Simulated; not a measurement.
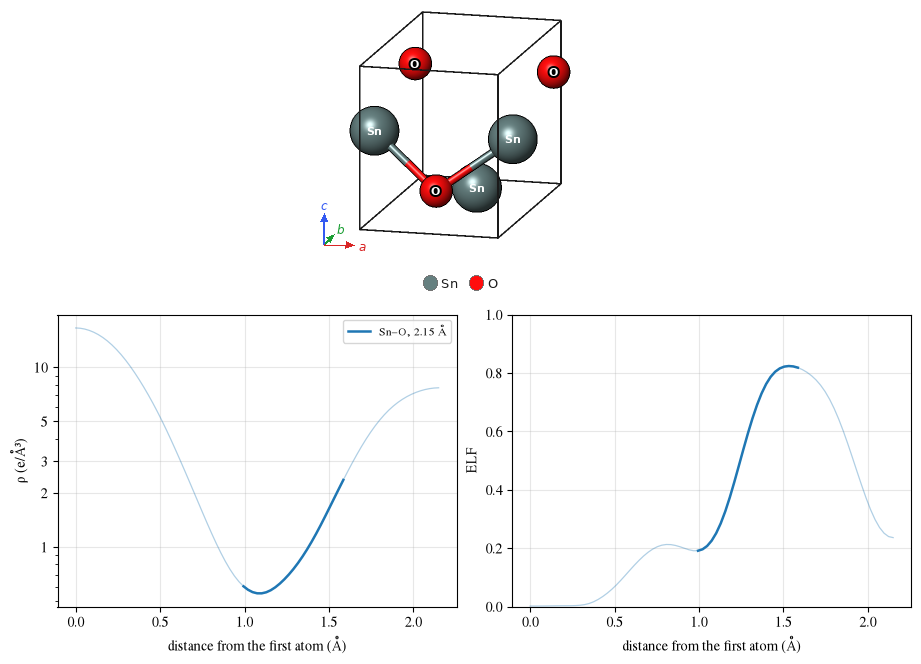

SnO. Valence electron density and ELF along straight lines between neighbouring atoms. Thin, pale parts lie inside the atomic spheres. The structure is drawn too.

Space group Pmn2₁; a structure from a database of computed crystals, not necessarily the ambient phase.

Theory: DFT PBE+D3(BJ), spin-orbit coupling, plane waves, PAW.

The density is the valence pseudo-density of a PAW calculation; it isn't the true density close to the nuclei.

### What can be read from the curves?

Sn–O (2.15 Å): ρ is about 0.55 e/Å³ halfway; the ELF peaks at about 0.80 in the valence shell of O, 0.6 Å from its nucleus, and is about 0.25 at the midpoint: no shared electron pair shows on this line.

Cost: the PBE+D3(BJ) single point with spin-orbit coupling behind this took 4.8 min on one thread of Intel Xeon at 2.5 GHz (Skylake/Cascade Lake). Shared host; development build.
